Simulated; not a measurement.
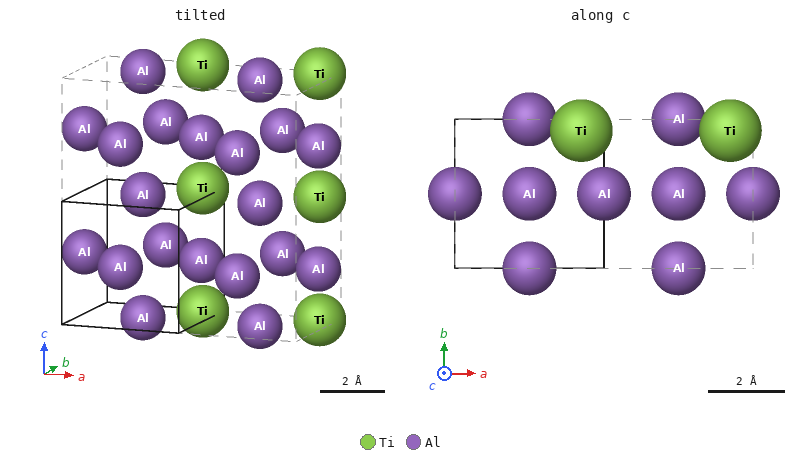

The figure gives a spheres-only picture of the atoms, viewed slightly off an axis and along the c axis. The solid frame is a single simulation cell within a 2×1×2 block.

Here is the input:
```yaml
crystal:
  lattice:
    - [3.9483448101, 0.0, 0.0]
    - [0.0, 3.9483448101, 0.0]
    - [0.0, 0.0, 3.9483448101]
  atoms:
    - { symbol: Ti, position: [-0.1519624118, -0.0759812059, 0.0] }
    - { symbol: Al, position: [0.5, 0.5, 0.0] }
    - { symbol: Al, position: [0.5, 0.0, 0.5] }
    - { symbol: Al, position: [0.0, 0.5, 0.5] }
basis:
  ecutwfc: 420
kpoints:
  mp_grid: { grid: [12, 12, 12] }
hamiltonian:
  xc: pbesol
scf:
  occupations: { method: gaussian, width: 0.15 }
output:
  forces: true
  stress: true
  eigenvalues: true
```
Run as:
```sh
dft run input.yaml --threads 2 --pin off --max-ram 5120MiB --backend cpu --events-out ev --progress --plain --runs-dir out
```

Level of theory and settings: DFT PBEsol, scalar-relativistic, plane waves, PAW, an energy cutoff of 420 eV, a 12×12×12 grid in reciprocal space, Gaussian smearing of 0.15 eV, no spin polarisation.

### Metal or not?

No gap: in this calculation bands cross the Fermi level.

### Give the pressure and its sign.

The computed pressure is 14.5 GPa (compressed: it would expand). The stress isn't hydrostatic: its largest component is 16.0 GPa in size.

The starting point was a structure listed in the Materials Project. The cell was then strained or its atoms displaced on purpose. A calculation with the program used it as input.

At this level of theory the run's own cell isn't at rest (compressed, at 14 GPa and forces up to 8.1 eV/Å), so its distances can differ from those at equilibrium, the more so the softer the solid.

The PBEsol single point behind this (4 atoms in its input) took 19 s (wall time) on 2 threads of Arm Neoverse V2, with a peak memory of 0.75 GiB. The host was shared, so the time is rough. The program was a development build.
